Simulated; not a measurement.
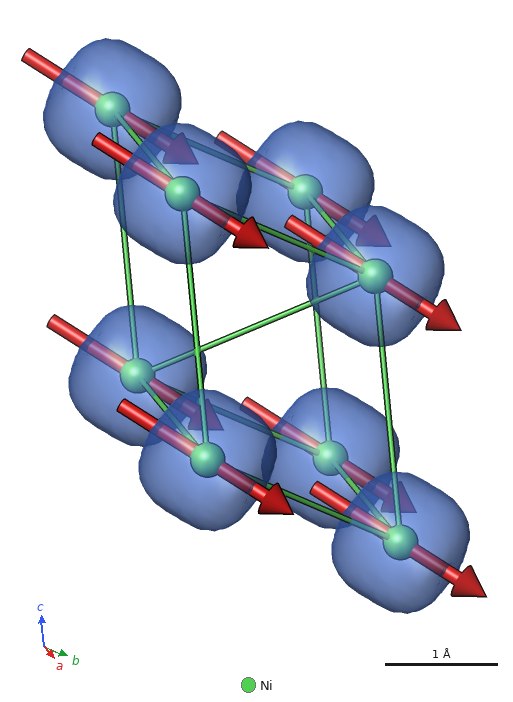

*Ni. Isosurface of the size of the magnetisation density at 0.15 e/Å³ (blue), with the spin moments of the magnetic sites as arrows; seen slightly off an axis.*

Space group I4/mmm; a cell that goes back to a database of computed crystals (as listed there, or changed since), not necessarily the ambient phase.

Theory: DFT, PBE, PAW with the program's default frozen-core files, fully relativistic files with spin-orbit coupling.

Core electrons are frozen (PAW), and the valence fields are smoothed inside the atomic spheres.

> Describe the magnetic structure.

Spin moments: Ni 0.6 μB. There is one magnetic site in the cell, along [1 1 0] of the cell.

Time and hardware: the run behind this took 24 s of wall time on 2 threads of Arm Neoverse V1, with a peak memory of 0.46 GiB. The host was shared, so the time is rough. The program was a development build.
